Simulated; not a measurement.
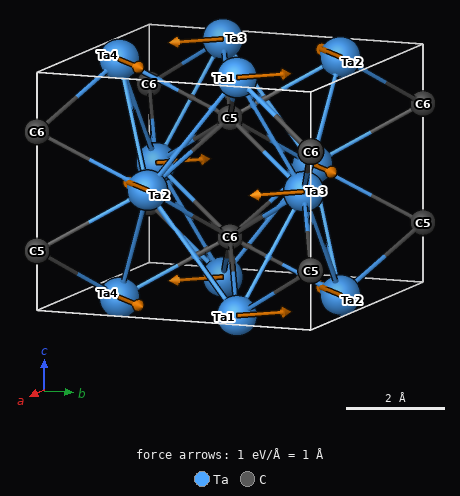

A changed version of a symmetric starting cell of Ta2C (made from another compound by putting C in place of Si), with the computed forces as orange arrows. Besides, all lengths are scaled by +3.4 % (volume +10.6 %). A ball-and-stick model of the conventional cell (2 times the calculation's cell), seen slightly off an axis. Lengths and directions refer to the drawn axes.

Computed with DFT PBE, scalar-relativistic, plane waves, PAW. (plane-wave cutoff 420 eV; k-point mesh 10 × 10 × 10; occupations gaussian; smearing width 0.1 eV; no spin polarisation)

> Describe the distortion and the response.

The atoms keep their fractional coordinates. No relaxation follows. The starting cell wasn't computed here and needn't be at equilibrium, so the pressure needn't be due to the change alone. The pressure is −30.7 GPa (not all of it need come from the change, since the unchanged cell can be under pressure at this level too). The principal stresses (compression positive) are −17.6 GPa along c and −37.2 GPa across it. The largest forces, 1.3 eV/Å, act on Ta1, Ta2, Ta3 and Ta4; on Ta1 it points along [−1 1 0]. Near-neighbour distances before and after: Ta–Ta 3.082 → 3.187 Å, Ta–Ta 2.804 → 2.899 Å, Ta–Ta 2.724 → 2.817 Å, C–Ta 2.510 → 2.595 Å. The space group stays I4/mcm (No. 140).

The PBE single point behind this (6 atoms in its input) took 18 s of wall time on one thread (processor not recorded). The program was a development build.
